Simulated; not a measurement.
## Band-structure calculation, with input and output: Ge

- system: Ge (I4₁/amd, 2 atoms in the cell)
- method: DFT r2SCAN, scalar-relativistic, plane waves, PAW, no spin polarisation

The structure derives from a Materials Project entry.

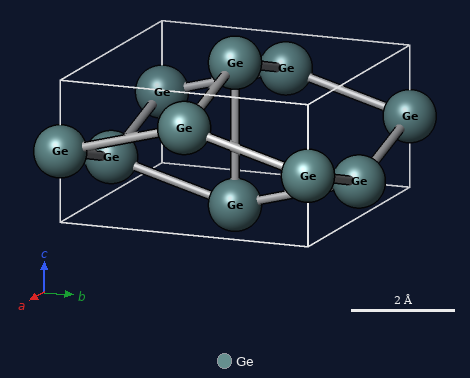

The structure as given in the input (ball-and-stick view of the cell 2 times as large as that of the calculation, set on its symmetry axes, seen slightly off an axis).

## Input
```yaml
crystal:
  lattice:
    - [-2.6033023461, 2.6033023461, 1.4232411734]
    - [2.6033023461, -2.6033023461, 1.4232411734]
    - [2.6033023461, 2.6033023461, -1.4232411734]
  atoms:
    - { symbol: Ge, position: [0.25, 0.75, 0.5] }
    - { symbol: Ge, position: [0.5, 0.5, 0.0] }
basis:
  ecutwfc: 500
kpoints:
  mp_grid: { grid: [16, 16, 16] }
  band_path:
    path:
      - [[0.0, 0.0, 0.0], [0.0, 0.0, 0.5], [-0.5, 0.5, 0.5], [0.0, 0.0, 0.0], [0.32472188, 0.32472188, -0.32472188]]
      - [[-0.32472188, 0.67527812, 0.32472188], [-0.5, 0.5, 0.5]]
      - [[0.0, 0.0, 0.5], [0.25, 0.25, 0.25], [0.0, 0.5, 0.0], [0.0, 0.0, 0.0]]
    npoints: 14
hamiltonian:
  xc: r2scan
scf:
  occupations: { method: gaussian, width: 0.1 }
  n_extra_bands: 6
output:
  forces: true
  stress: true
  eigenvalues: true
  populations: true
  dos: { projected: true, de: 0.02, nscf_kmesh: { grid: [24, 24, 24] } }
  bader: true
  write_density: true
  write_potential: true
  elf: true
  volumetric_format: npy
```

Run on 1 thread of Intel Xeon (Sapphire Rapids), 32 GiB of memory available, shared host.

Run as:
```bash
dft run input.yaml --threads 1 --pin off --max-ram 2560MiB --backend cpu --events-out ev --progress --plain --runs-dir out
```

## The program's output
```
scf.n_extra_bands = 6 over 14 filled bands (N_el = 28.0): the run solves 20 bands
Engine: dft, x86_64-unknown-linux-gnu
Pseudopotentials: kind: paw
Pseudopotential: Ge, paw, valence charge 14, recommended cutoff 500 eV (meta_gga), Ge.paw
Functional definition: r2SCAN
  parameter k0 = 0.174
  parameter k1 = 0.065
  parameter a1 = 4.9479
  exchange = r2scan_x(k0 = k0, k1 = k1, a1 = a1)
  correlation = r2scan_c
Crystal: 2 atoms, lattice volume = 38.582 Å³
Basis set: ecut = 500 eV, 989 PW (Γ), exchange–correlation on 120×120×120 points (64 copies of the dense FFT grid, shifted against one another)
Bands: 20, of which v1, the nominal top of the filled ones, is band 14 counted from 1 (13 counted from 0)
Symmetry: 16 space group operations
Space group: I41/amd (ITA 141), of the structure as read, at distance tolerance 3.4e-5 Å
k-points: 349 of 4096
Non-local potential: Ge, projectors of the file, l = 0: 2, l = 1: 2, l = 2: 3, l = 3: 1
PAW form: soft (Blöchl's): semilocal exchange-correlation on the pseudo side does not see the compensation charge
PAW frozen core: Ge, regenerated for the run's functional (the file was generated under x = pbe(κ = 0.804, μ = 0.2195149727645171), c = pbe(β = 0.06672455060314922))
PAW one-centre angular grid: Ge, 590 points (default); XC on 160 Gauss nodes
Initial density: superposition of atomic densities (neutral atoms: chi_scale 0, normalization atom), corrected by the library's trained network
Initial wavefunctions: pseudopotential atomic-orbital guess
Functional: x = r2scan, c = r2scan; τ floored in thin density (d = 2e-4 eV/Å³)
SCF iter   1: F=—  HF=-8605.057385 eV  |F-HF|=—  |Δ(HF+E_count)|=         —  Δρ=6.96e-3  dr2=5.86e-3  dr2_τ=1.41e-3  ethr=1.77e-3  ⟨swp⟩=5.5  Hψ=31980  notcnv=0  defer=82
preconditioner: auto → Kerker (q_TF=auto, 2.586 Å⁻¹)  [metal: Δε(μ)=0.016 eV  Ē_g=26.431 eV  σ=0.100 eV  W_gap=0.09  n_scr=16 (ndim 8)  ℏωp=31.6 eV  f_vac=0.000  D(μ)=0.68/eV (n_scr^D=4)]
SCF iter   2: F=—  HF=-8605.078856 eV  |F-HF|=—  |Δ(HF+E_count)|=   2.15e-2  Δρ=2.57e-3  dr2=1.13e-3  dr2_τ=2.17e-5  ethr=2.09e-5  ⟨swp⟩=2.0  Hψ=16264  notcnv=0  defer=488
SCF iter   3: F=—  HF=-8605.079460 eV  |F-HF|=—  |Δ(HF+E_count)|=   6.04e-4  Δρ=1.67e-3  dr2=5.69e-4  dr2_τ=7.22e-6  ethr=4.02e-6  ⟨swp⟩=1.0  Hψ=6492  notcnv=0  defer=488
SCF iter   4: F=—  HF=-8605.079788 eV  |F-HF|=—  |Δ(HF+E_count)|=   3.28e-4  Δρ=4.66e-4  dr2=6.64e-5  dr2_τ=6.90e-7  ethr=2.03e-6  ⟨swp⟩=2.0  Hψ=7888  notcnv=0  defer=488
SCF iter   5: F=—  HF=-8605.079823 eV  |F-HF|=—  |Δ(HF+E_count)|=   3.54e-5  Δρ=8.17e-5  dr2=2.66e-6  dr2_τ=1.26e-8  ethr=2.37e-7  ⟨swp⟩=2.0  Hψ=7897  notcnv=0  defer=488
SCF iter   6: F=-8605.079824 eV  HF=-8605.079824 eV  |F-HF|=4.20e-10  |Δ(HF+E_count)|=   1.13e-6  Δρ=7.67e-6  dr2=2.78e-8  dr2_τ=1.77e-10  ethr=3.57e-10  ⟨swp⟩=9.8  Hψ=44230  notcnv=0
SCF 1 converged in 6 iterations: F = -8605.079824 eV  dr2 = 2.78e-8
  greatest PAW one-centre occupation: 0.998 electrons in one spin orbital (limit 2), on the Ge atom at site 1 (counted from 0), in its partial waves of l = 2
```

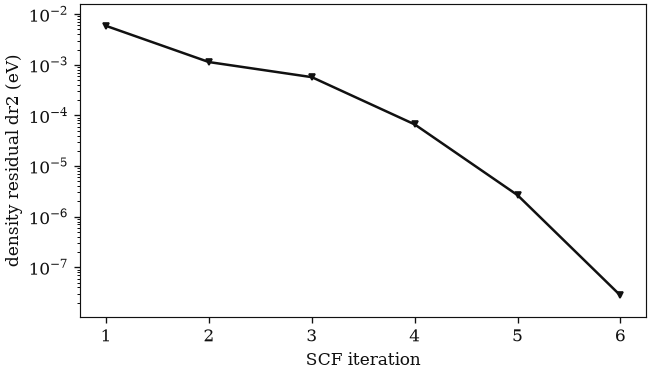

Convergence of the self-consistent field: density residual dr2 against the SCF iteration. The residual falls at every step.

```
NSCF: frozen V_eff on 115 k-points
NSCF: frozen V_eff on 1063 k-points
SCF converged after 6 iterations
Free energy (F): -8605.079824 eV
Harris-Foulkes:  -8605.079824 eV  (|F-HF|=4.20e-10)
Internal energy: -8605.076304 eV  (E = F + TS)
E sigma→0 (E₀):  -8605.078064 eV
Entropy (-TS):   -0.003520 eV (-1.760 meV/atom)
Fermi energy:    10.488216 eV
--- Per-component energies (eV) ---
  E_band       = -256.321105
  E_kinetic    = 220.044772
  E_local      = -4356.735812  (includes V_loc(G=0)·N_el)
  E_nonlocal   = 835.397213
  E_hartree    = 1907.556057
  E_xc         = -137.741411
  E_vxc        = -135.388739  (∫ρ·V_xc dr)
  E_paw        = -4063.581378  (= ΣΔE_a)
  E_vpaw       = -642.490914  (= ΣTr[D̂ρ^β])
  E_aug_tail   = 0.000033  (compensation charges beyond the density's cutoff)
  E_vtau       = 7.749786  (kinetic-family band-sum trace: ∫τ·v_τ [+ j·A + Jᵃ·Aᵃ] dr)
  E_ewald      = -3007.844248
  E_core_change = -2.171532  (= ΣΔE_core)
  E_smearing   = -0.003520  (= −TS)
  E_closure    = -0.000000  (closes the sum)
  Σ components = -8605.079824   (vs F -8605.079824, Δ=0.00e0)
--- Forces (eV/Å), atoms counted from 1 ---
  atom   1  Ge     0.00000000    -0.00000000     0.00000000
  atom   2  Ge    -0.00000000    -0.00000000    -0.00000000
  max |Σ_I F_I| component: 4.16e-17 eV/Å
--- Stress (GPa, compression-positive) ---
       -2.515134       0.000000       0.000000
        0.000000      -2.515134      -0.000000
        0.000000      -0.000000      -2.135586
  P = ⅓ Tr σ = -2.3886 GPa (-23.886 kbar)
--- Band table (eV; the first three rows and the last of 349) ---
  k-point 0: bands = ["-14.9348", "-14.8904", "-14.8599", "-14.8584", "-14.7621", "-14.7621", "-14.7563", "-14.7563", "-14.6911", "-14.6297", "-3.1218", "6.2837", "8.0736", "8.0736", "14.3238", "18.2232", "18.2232", "18.5797", "18.7687", "22.4158"]
  k-point 1: bands = ["-14.9328", "-14.8909", "-14.8611", "-14.8566", "-14.7630", "-14.7610", "-14.7557", "-14.7555", "-14.6923", "-14.6318", "-3.0777", "5.8342", "8.1219", "8.4321", "14.5408", "17.5777", "17.9961", "18.7303", "18.8939", "22.7046"]
  k-point 2: bands = ["-14.9269", "-14.8920", "-14.8647", "-14.8513", "-14.7658", "-14.7579", "-14.7541", "-14.7532", "-14.6960", "-14.6379", "-2.9453", "4.9562", "8.2665", "9.0541", "15.1745", "16.6171", "17.4086", "18.6261", "18.9904", "23.0867"]
  k-point 348: bands = ["-14.8967", "-14.8967", "-14.7754", "-14.7754", "-14.7601", "-14.7601", "-14.7600", "-14.7600", "-14.7533", "-14.7533", "1.3447", "1.3447", "4.5736", "4.5736", "16.6461", "16.6461", "21.6992", "21.6992", "26.0797", "26.0797"]
--- Löwdin populations: 2 sites ---
  site symbol       q [e]
     0     Ge     13.9746
     1     Ge     13.9746
  spilling = 0.001812 (of n_electrons = 28.000000)
--- Bader charges: 2 sites ---
  site symbol  charge [e]  shift [e]
     0     Ge      0.0000     0.0000
     1     Ge      0.0000     0.0000
  estimated error of the sums over rays = 9.7e-5 e
```

## File bader_charges.tsv
```
# site	symbol	x_ang	y_ang	z_ang	partial_charge_e	electrons	volume_ang3	relative_density_drop	shared_charge_e	partial_wave_shift_e
# quadrature_error_electrons = 9.7e-5
0	Ge	2.6033	0.0000	0.7116	0.00000	32.00000	19.29	-	0.00000	0.00000
1	Ge	0.0000	0.0000	1.4232	0.00000	32.00000	19.29	-	0.00000	0.00000
```

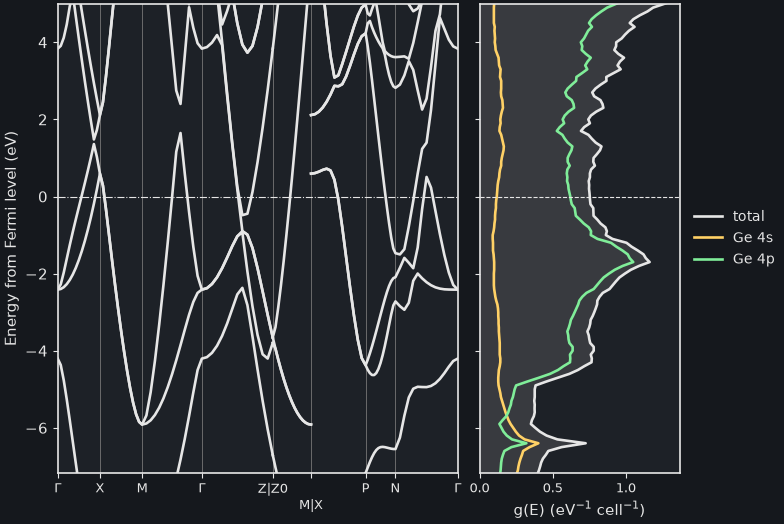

Band structure along Γ–X–M–Γ–Z|Z0–M|X–P–N–Γ and density of states (projected on Löwdin-orthogonalised atomic shells), with energies from the Fermi level. Bands cross the Fermi level: a metal at this level of theory.

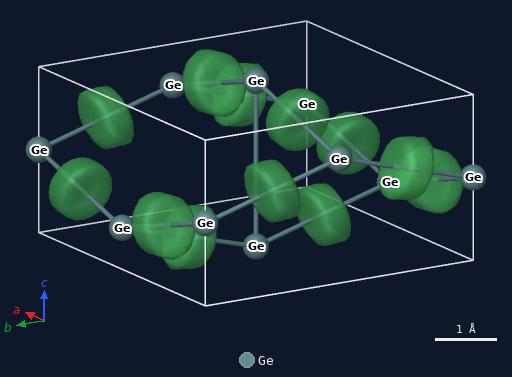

Isosurface of the electron localisation function at 0.55 (green), seen at an oblique angle. Core shells and regions of very low density are left out. Sticks mark near contacts. The outline is the cell set on symmetry axes. Values along some short contacts: Ge–Ge (2.70 Å): the ELF peaks at about 0.65 between the atoms. Ge–Ge (2.85 Å): the ELF is about 0.50 at the midpoint (metallic bonding. In a PAW calculation such maps are meaningful between the atoms, not at the nuclei.

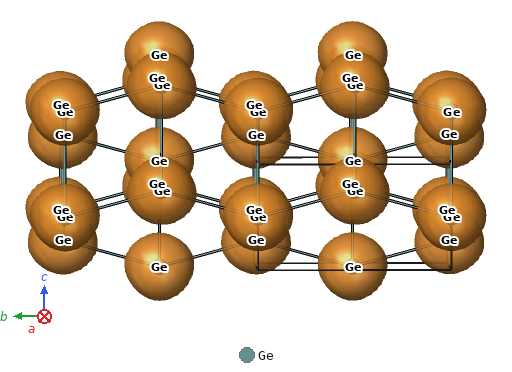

Isosurface of the valence electron density at 0.5 e/Å³ (orange), seen at an oblique angle. Sticks mark near contacts. The outline is the cell set on symmetry axes. At this value the density breaks into separate islands; it holds about 75 % of the electrons treated as valence (semicore included). It is pinched off along the Ge–Ge (2.70 Å) and Ge–Ge (2.85 Å) contacts. On the grid the lowest density along these lines, outside the cores, is 0.33 e/Å³ (Ge–Ge, 2.70 Å) and 0.24 e/Å³ (Ge–Ge, 2.85 Å).

## Results in brief

| quantity | value |
| --- | --- |
| outcome | converged |
| space group (tolerance 0.01 Å) | I4₁/amd (141) |
| electrons treated | 28 |
| free energy | −8605.0798 eV |
| Fermi energy | 10.488 eV |
| gap on the k-point mesh | none (metallic) |
| pressure | −2.39 GPa |
| largest force (length of the vector) | under 0.001 eV/Å |
| wall time | 68 s |
| peak memory | 0.92 GiB |
